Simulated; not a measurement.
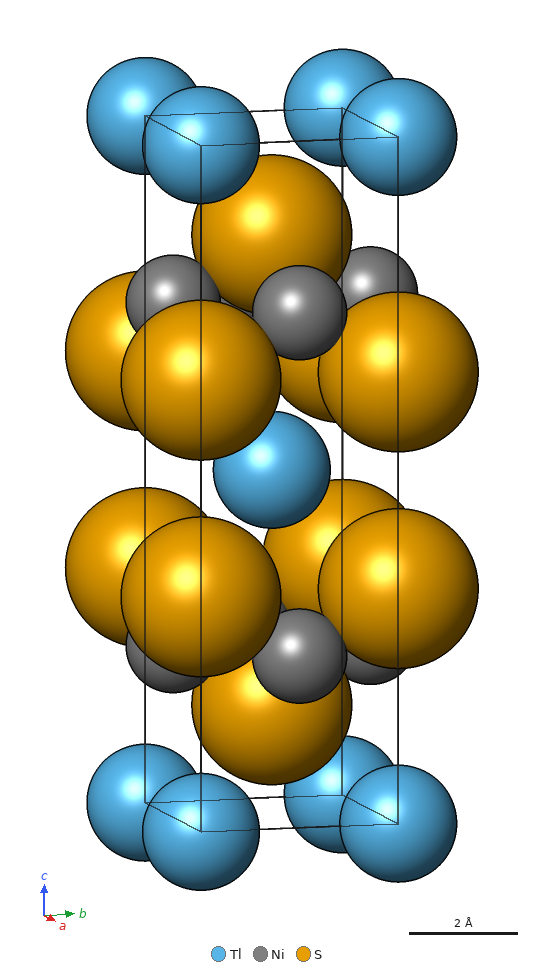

This space-filling model is shown slightly off an axis. Lines trace the edges of the conventional unit cell.

TlNi2S2, ThCr₂Si₂ type, space group I4/mmm (No. 139), a = 3.811 Å, b = 3.811 Å, c = 12.913 Å, α = 90.00°, β = 90.00°, γ = 90.00°. The structure comes from a structure as deposited in the Crystallography Open Database. Earlier steps of the study, as a rule a relaxation of our own, may have changed the cell and positions, so they can lie some per cent off the listed ones. It went into a calculation with the program.

This one geometry was computed with an electronic-structure code (DFT, plane waves, PAW) at four levels of theory: PBEsol, PBE with spin-orbit coupling, LDA and r2SCAN.

Q: Which level gives the highest pressure at this volume, and what does that say about its equilibrium volume?

A: Highest: PBE with spin-orbit coupling (-0.1 GPa), which points to the largest equilibrium volume. Lowest, with the smallest volume: LDA (-7.5 GPa). Levels within 0.5 GPa of each other can't be told apart.

Q: How does the band gap change with the level of theory?

A: All levels give a metal.

Q: Collect the results in a table.

A:
| level | cutoff (eV) | k-mesh of the run's cell | gap (eV) | pressure (GPa) | absolute moment (μB/atom) |
| --- | --- | --- | --- | --- | --- |
| PBEsol | 420 | 10×10×10 | metal | -4.6 | 0.00 |
| PBE with spin-orbit coupling | 420 | 10×10×10 | metal | -0.1 | 0.00 |
| LDA | 420 | 10×10×10 | metal | -7.5 | 0.00 |
| r2SCAN | 500 | 10×10×10 | metal | -0.9 | 0.35 |

Gaps are taken on the k-mesh or band path of each run.

Wall-clock times with 5 atoms in the input: PBEsol single point, 11 s; LDA single point, 12 s; r2SCAN single point, 63 s; PBE single point with spin-orbit coupling, 2 min. They ran on 4 threads of Arm Neoverse V2. Launch command: `dft run input.yaml --threads 4 --pin off --max-ram 7168MiB --backend cpu --events-out ev --progress --plain --runs-dir out`. This isn't a like-for-like benchmark. The hosts were shared, so the times are rough. The program was a development build.
